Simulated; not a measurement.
```xyz
6
Lattice="0.0000 0.0000 3.3491 3.8058 0.0000 0.0000 0.0000 7.7639 0.0000" Properties=species:S:1:pos:R:3 pbc="T T T"
Fe    0.0000    0.7531    1.6746
Fe    1.9029    7.0108    0.0000
Cl    0.0000    2.3680    0.0000
Cl    1.9029    5.3959    1.6746
O     0.0000    7.1195    0.0000
O     1.9029    0.6444    1.6746
```

Space group Pmmn; not relaxed (largest force 1.9 eV/Å); computed pressure about −10 GPa in this cell; computed without spin polarisation.

The calculation used DFT, PAW plane waves, PBE.

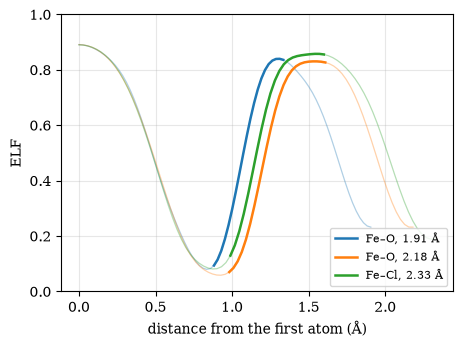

FeClO. ELF along straight lines between neighbouring atoms. Thin, pale parts lie inside the atomic spheres.

Core electrons are frozen (PAW), and the valence fields are smoothed inside the atomic spheres.

Compare the contacts.

Fe–O (1.91 Å): the ELF peaks at about 0.85 in the valence shell of O, 0.6 Å from its nucleus, and is about 0.20 at the midpoint; no localised pair shows between them.
Fe–O (2.18 Å): the ELF peaks at about 0.85 in the valence shell of O, 0.7 Å from its nucleus, and is about 0.20 at the midpoint: no localised pair shows between them.
Fe–Cl (2.33 Å): the ELF peaks at about 0.85 in the valence shell of Cl, 0.8 Å from its nucleus, and is about 0.50 at the midpoint.

The run behind this (6 atoms in its input) took 69 s (wall time) on one thread (processor not recorded). The program was a development build.
